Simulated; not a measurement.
# CrWO4: what the fields show

The calculation's input:

```
crystal:
  lattice:
    - [3.236317236, -3.3540971171, 0.0]
    - [3.236317236, 3.3540971171, 0.0]
    - [0.0, 0.0, 2.9235175399]
  atoms:
    - { symbol: Cr, position: [0.5, 0.5, 0.5] }
    - { symbol: W, position: [0.0, 0.0, 0.0] }
    - { symbol: O, position: [0.795302825, 0.204697175, 0.5] }
    - { symbol: O, position: [0.204697175, 0.795302825, 0.5] }
    - { symbol: O, position: [0.70493355, 0.70493355, 0.0] }
    - { symbol: O, position: [0.29506645, 0.29506645, 0.0] }
basis:
  ecutwfc: 500
kpoints:
  mp_grid: { grid: [8, 8, 12] }
hamiltonian:
  xc: r2scan
scf:
  occupations: { method: gaussian, width: 0.1 }
  lower_state_search: "off"
output:
  forces: true
  stress: true
  eigenvalues: true
  write_density: true
  write_potential: true
  elf: true
  volumetric_format: npy
```

Command:

```sh
dft run input.yaml --threads 1 --pin off --max-ram 2560MiB --backend cpu --events-out ev --progress --plain --runs-dir out
```

Below, planes, directions and counts refer to the conventional cell (a = 6.47 Å, b = 6.71 Å, c = 2.92 Å, α = 90.00°, β = 90.00°, γ = 90.00°).

Space group Cmmm; a structure from a database of computed crystals, not necessarily the ambient phase; not relaxed (largest force 0.5 eV/Å); computed pressure about −8 GPa in this cell; computed without spin polarisation.

Level of theory: DFT r2SCAN, scalar-relativistic, plane waves, PAW.

Core electrons are frozen (PAW), and the valence fields are smoothed inside the atomic spheres.

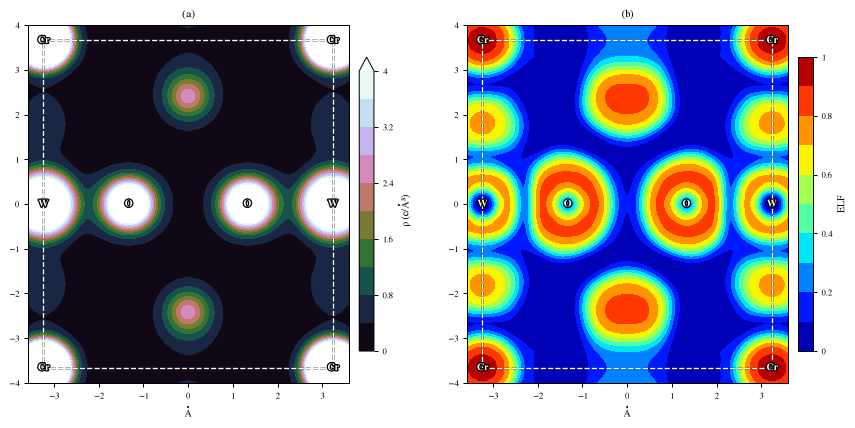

Figure 1. (a) valence charge density (pseudo); (b) electron localisation function on the (011) plane of the conventional cell.

What does the map show?

The section cuts through Cr, W and O sites.
Atoms just off the plane (O, 0.5 Å away) can leave unmarked features too.
W–O (1.91 Å): the density is about 1.1 e/Å³ at the midpoint; the ELF peaks at about 0.80 in the valence shell of O, 0.6 Å from its nucleus, and drops to about 0.20 between the two atoms.
Between the atoms the lowest density in this plane is 0.03 e/Å³.
The features right at Cr and W lie inside the PAW spheres, where the map follows smoothed inner orbitals and isn't to be read closely.

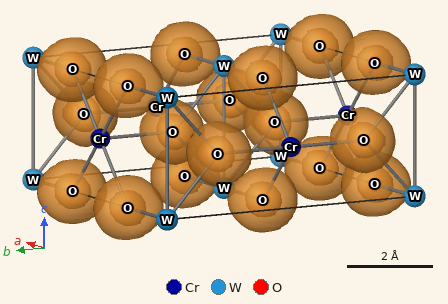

Figure 2. Isosurface of the ELF at 0.75 (orange), seen at an oblique angle. Core shells and regions of very low density are left out. Sticks mark near contacts.

What do the ELF domains correspond to?

At this value the surface marks out eight regions wrapped around O (the valence shell of each), counted in one cell of 12 atoms. Regions shared between cells count once. Along the contacts the grid gives the following. Cr–O (1.97 Å): the ELF peaks at about 0.85 in the valence shell of O, 0.6 Å from its nucleus, and is about 0.15 at the midpoint: no localised pair shows between them.

Does the calculation give a band gap?

It has no gap at the Fermi level in this calculation; for some compounds with open d or f shells that is a failure of the functional, or of the magnetic order tried, and not a property.

Cost: the r2SCAN single point behind this (6 atoms in its input) needed 24 s on one thread of Intel Xeon Platinum 8581C (Emerald Rapids), with a peak memory of 0.72 GiB. The host was shared with other jobs. The program was a development build.
